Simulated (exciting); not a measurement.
**Energy of K along an even scaling of the cell**

System: K (Im-3m, 1 atom in the cell).
Method: Kohn-Sham DFT of a periodic cell, PBE, all-electron LAPW+lo, shipped species files, no spin polarisation (exciting sodium).

The 5 runs differ only in the geometry, by an even scaling of the cell at fixed fractional positions. The structure derives from a Materials Project entry.

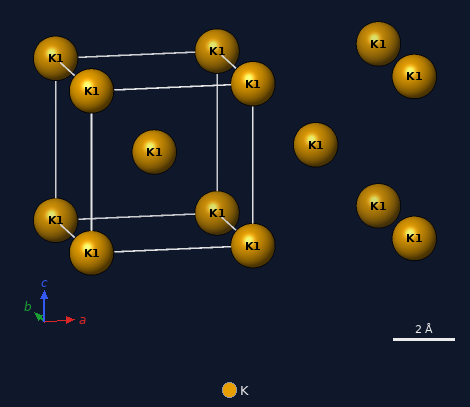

Figure 1. The structure of run 3 (ball-and-stick view of the cell 2 times as large as that of the calculation, set on its symmetry axes, repeated 2 × 1 × 1, seen slightly off an axis; atoms are numbered from 1 in the order of the input).

**Input of run 3**
```
<input>
  <title>K</title>
  <structure speciespath="./" tshift="false">
    <crystal scale="1">
      <basevect>-5.131407035965 5.131407035965 5.131407035965</basevect>
      <basevect>5.131407035965 -5.131407035965 5.131407035965</basevect>
      <basevect>5.131407035965 5.131407035965 -5.131407035965</basevect>
    </crystal>
    <species speciesfile="K.xml" rmt="2.2">
      <atom coord="0.000000000000 0.000000000000 0.000000000000"/>
    </species>
  </structure>
  <groundstate do="fromscratch" ngridk="7 7 7" rgkmax="7" gmaxvr="14" lmaxapw="10" lmaxmat="10" lmaxvr="8" xctype="GGA_PBE" stype="Fermi Dirac" swidth="0.00183747" nempty="8" ValenceRelativity="iora*" epsengy="1e-06" epspot="1e-06" maxscl="80" outputlevel="normal"/>
</input>
```

Command:
```bash
OMP_NUM_THREADS=1 exciting_smp
```

Run 2 has the same physical settings and fractional positions; its lattice vectors (Å) are:
```
  -2.697559    2.697559    2.697559
   2.697559   -2.697559    2.697559
   2.697559    2.697559   -2.697559
```

**Results, with one run withheld**

```tsv
run	volume per atom (Å³)	free energy per atom, from the lowest run given (meV)
1	76.948	0.00
2	78.519	?
3	80.089	4.19
4	81.659	7.42
5	83.230	11.30
```

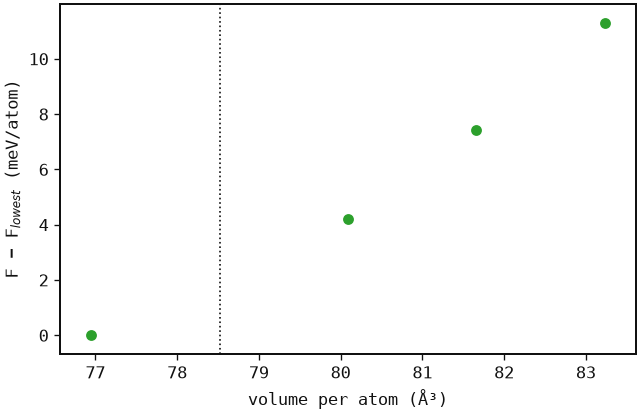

Figure 2. Free energy per atom of the runs given; the dotted line marks run 2.

Fit the runs given and predict run 2.

A quadratic polynomial in V^(−2/3) (the Birch–Murnaghan form), fitted to the 4 runs given, misses them by under 0.01 meV per atom. With x = V^(−2/3) − 0.05367 Å⁻², it reads F = 4.8277 − 4337.5 x + 8.2882e+05 x² (meV per atom). At run 2 it gives 1.69 meV per atom, and the run itself gives 1.98. The fit has no minimum inside this range.

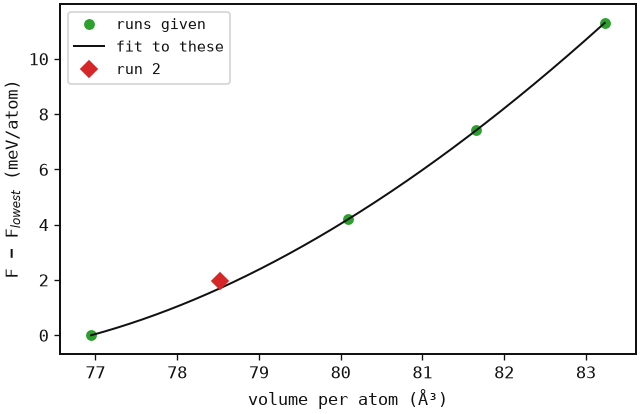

Figure 3. The fit and the withheld run.

**Some lines of the output (run 2)**
```
[...]
 Fermi energy                               :         0.02343347
 DOS at Fermi energy (states/Ha/cell)       :        23.43091979
 Absolute change in total energy   (target) :  0.836140E-04  ( 0.100000E-05)
 Total energy                               :      -602.12445730
 DOS at Fermi energy (states/Ha/cell)       :        23.43093696
 Absolute change in total energy   (target) :  0.793105E-05  ( 0.100000E-05)
 Total energy                               :      -602.12445759
 DOS at Fermi energy (states/Ha/cell)       :        23.43094329
 Absolute change in total energy   (target) :  0.290064E-06  ( 0.100000E-05)
 Total energy                               :      -602.12445754
 DOS at Fermi energy (states/Ha/cell)       :        23.43094182
 Absolute change in total energy   (target) :  0.525489E-07  ( 0.100000E-05)
 Total energy                               :      -602.12445747
 DOS at Fermi energy (states/Ha/cell)       :        23.43094139
```

Wall times: PBE single point, 26 s; PBE equation of state (4 runs), 27 to 35 s each. They ran on one thread of AMD EPYC 7R43 (Zen 3). Each time covers all that its run computed. The hosts were shared with other jobs.
